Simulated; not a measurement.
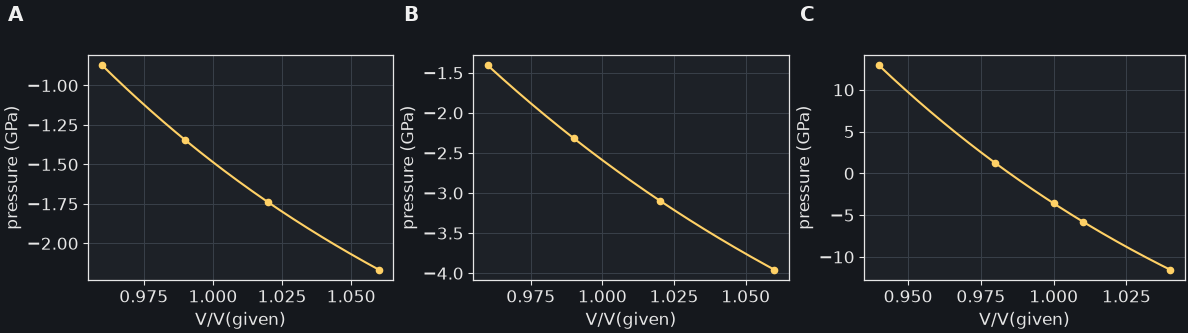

Each panel shows the pressure against V/V(given) for one of these solids: K₂Se, Fm-3m (No. 225), 37.7 Å³/atom; Li₃Sb, Fm-3m (No. 225), 17.6 Å³/atom; SnPt₃, Pm-3m (No. 221), 16.0 Å³/atom.

Computed with an electronic-structure code: periodic Kohn-Sham DFT of a crystal at fixed atoms, scaled to the stated factor times the given cell; pressure positive in compression, energy less spherical unpolarised free atoms. Level: LDA.

Match the panels to the solids.

Answer. A is K₂Se (pressure from −2.167 GPa to −0.873 GPa); B is Li₃Sb (pressure from −3.956 GPa to −1.408 GPa); C is SnPt₃ (pressure from −11.5 GPa to 12.9 GPa).

For K₂Se, limits of the calculation: the volumes run don't bracket the minimum of the energy, so any equilibrium value is extrapolated.

For Li₃Sb, limits of the calculation: no spin-orbit coupling on heavy atoms; the volumes run don't bracket the minimum of the energy, so any equilibrium value is extrapolated.

For SnPt₃, limits of the calculation: field gradient without spin-orbit coupling on heavy atoms; no gap: field gradients move with the k mesh; no spin-orbit coupling on heavy atoms.

Time and hardware: 13 timed runs behind this (inputs of 3 to 4 atoms) needed 3.8 to 33 s of wall time each (median 6.3 s), on one thread of Arm Neoverse V1 or Arm Neoverse V2. Launch command: `dft run input.yaml --threads 1 --pin off --max-ram 4096MiB --backend cpu --events-out ev --progress --plain --runs-dir out`. The hosts were shared with other jobs. The program was a development build.
